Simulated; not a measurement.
ZnGeO₃

```xyz
30
Lattice="-2.5201 4.3649 0.0000 5.0402 0.0000 0.0000 0.0000 0.0000 -14.0713" Properties=species:S:1:pos:R:3 pbc="T T T"
Zn    0.0000    2.9100   -9.8875
Zn    0.0000    0.0000   -5.1971
Zn    2.5201    1.4550   -0.5067
Zn    0.0000    2.9100  -13.5646
Zn    0.0000    0.0000   -8.8742
Zn    2.5201    1.4550   -4.1838
Ge    2.5201    1.4550  -11.5846
Ge    0.0000    2.9100   -6.8942
Ge    0.0000    0.0000   -2.2038
Ge    0.0000    0.0000  -11.8674
Ge    2.5201    1.4550   -7.1771
Ge    0.0000    2.9100   -2.4867
O     1.5322    0.1244  -10.6531
O     4.0522    1.5794   -5.9626
O     1.5321    3.0344   -1.2722
O     1.8618    2.9758  -10.6531
O     1.8617    0.0659   -5.9626
O    -0.6583    1.5209   -1.2722
O     4.1664    1.2646  -10.6531
O     1.6462    2.7196   -5.9626
O    -0.8738    4.1746   -1.2722
O     0.9879    1.3306  -12.7991
O    -1.5321    2.7855   -8.1087
O     0.9879    4.2405   -3.4182
O     3.3939    0.1903  -12.7991
O     0.8738    1.6453   -8.1087
O    -1.6463    3.1003   -3.4182
O     3.1784    2.8440  -12.7991
O     0.6583    4.2990   -8.1087
O     0.6583    1.3891   -3.4182
```

Space group R-3; a structure taken from a database or generated by program, which may or may not match a known phase; not relaxed (largest force 0.3 eV/Å); computed pressure about −9 GPa in this cell.

Computed with DFT r2SCAN, scalar-relativistic, plane waves, PAW.

Core electrons are frozen (PAW), and the valence fields are smoothed inside the atomic spheres.

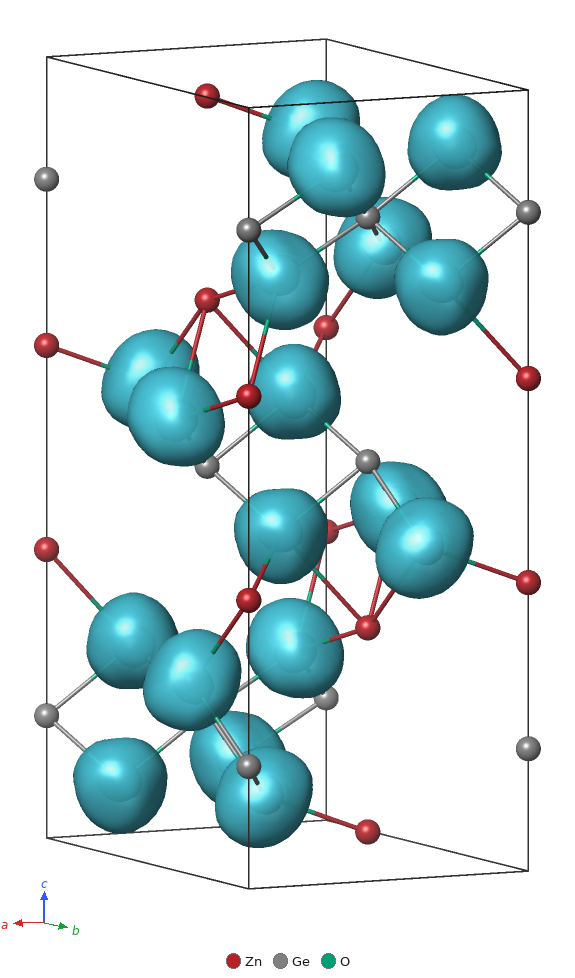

Figure 1. Isosurface of the ELF at 0.7 (cyan), seen at an oblique angle. Core shells and regions of very low density are left out. Sticks mark near contacts.

Question: What do the ELF domains correspond to?

Answer: At this value the surface marks out 18 regions wrapped around O (the valence shell of each), counted in one cell of 30 atoms. Regions shared between cells count once. Profiles from the grid: Ge–O (1.90 Å): the ELF peaks at about 0.80 in the valence shell of O, 0.6 Å from its nucleus, and is about 0.50 at the midpoint. Zn–O (2.01 Å): the ELF peaks at about 0.85 in the valence shell of O, 0.6 Å from its nucleus, and is about 0.20 at the midpoint (no localised pair shows between them).

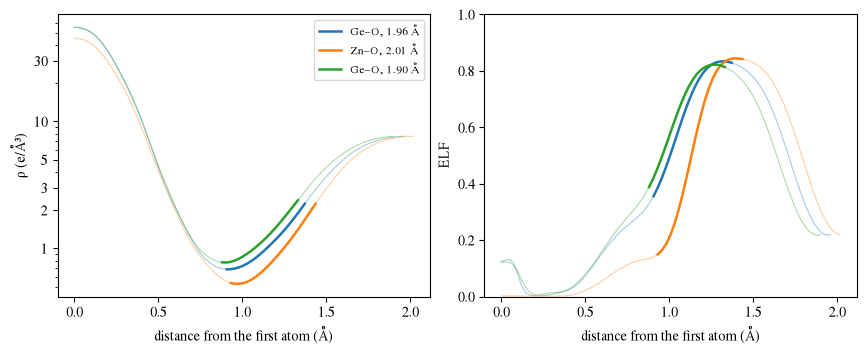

Figure 2. Valence charge density (pseudo) and ELF along straight lines between neighbouring atoms. Thin, pale parts lie inside the atomic spheres.

Question: What can be read from the curves?

Answer: Ge–O (1.96 Å): the density is about 0.71 e/Å³ at the midpoint; the ELF peaks at about 0.85 in the valence shell of O, 0.6 Å from its nucleus, and is about 0.45 at the midpoint.
Zn–O (2.01 Å): the density is about 0.53 e/Å³ at the midpoint; the ELF peaks at about 0.85 in the valence shell of O, 0.6 Å from its nucleus, and is about 0.20 at the midpoint; no shared electron pair shows on this line.
Ge–O (1.90 Å): the density is about 0.8 e/Å³ at the midpoint; the ELF peaks at about 0.80 in the valence shell of O, 0.6 Å from its nucleus, and is about 0.50 at the midpoint.

Question: Metal or insulator at this level of theory?

Answer: It is gapped, with a Kohn–Sham gap of 2.8 eV at the computed k-points (the band edges may lie off the mesh, which would make the gap smaller).

Question: Which way does charge flow, and how much by Bader's partition?

Answer: Electrons move from Zn and Ge towards O. Bader charges: Zn +1.38, Ge +2.48 and O −1.29 e.

Timing: the r2SCAN single point behind this (10 atoms in its input) took 3.8 min of wall time on one thread of Arm Neoverse V2, with a peak memory of 1.1 GiB. Launch command: `dft run input.yaml --threads 1 --pin off --max-ram 2560MiB --backend cpu --events-out ev --progress --plain --runs-dir out`. The host was shared, so the time is rough. The program was a development build.
